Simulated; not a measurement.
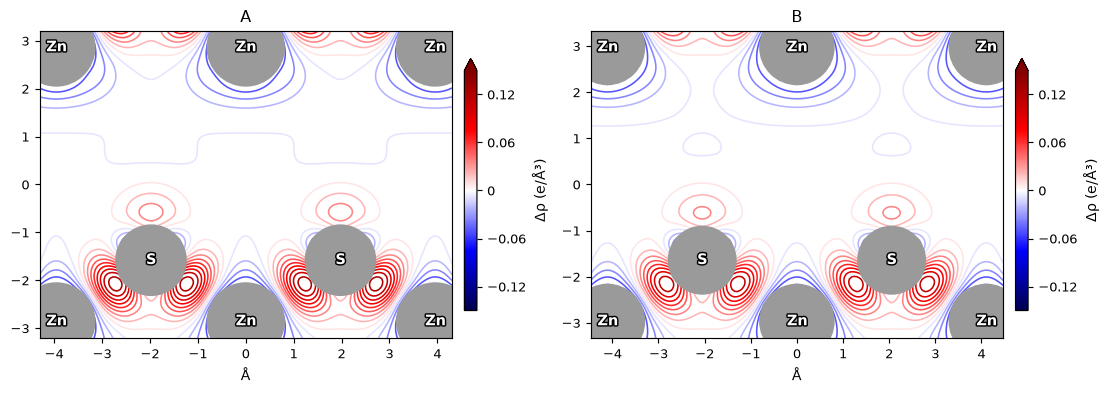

ZnCdS$_{2}$: deformation density on the (100) plane of the conventional cell at two volumes, with the same fractional coordinates and one colour scale. Grey discs cover the cores.

Space group P-4m2. The cell comes from a database of computed structures, not from a measurement.

The calculation used DFT PBE, scalar-relativistic, plane waves, PAW.

### How do the two volumes compare, and how does the bonding charge respond?

B is the larger cell: B has 112 % of the volume of A. From A to B, S–Zn goes from 2.35 to 2.45 Å, and Δρ at its midpoint from +0.09 to +0.08 e/Å³. The pressure is 1.6 GPa in A and −4.4 GPa in B. Bader charges in A: Zn +0.89, Cd +0.84 and S −0.87 e; in B: Zn +0.89, Cd +0.85 and S −0.87 e. The rearranged charge is 0.21 e an atom in A and 0.22 e in B.

Run times: of two timed runs behind this (inputs of 4 atoms), the shorter took 40 s of wall time and the longer 42 s, on one thread of Arm Neoverse V2. The hosts were shared, and the program was a development build.
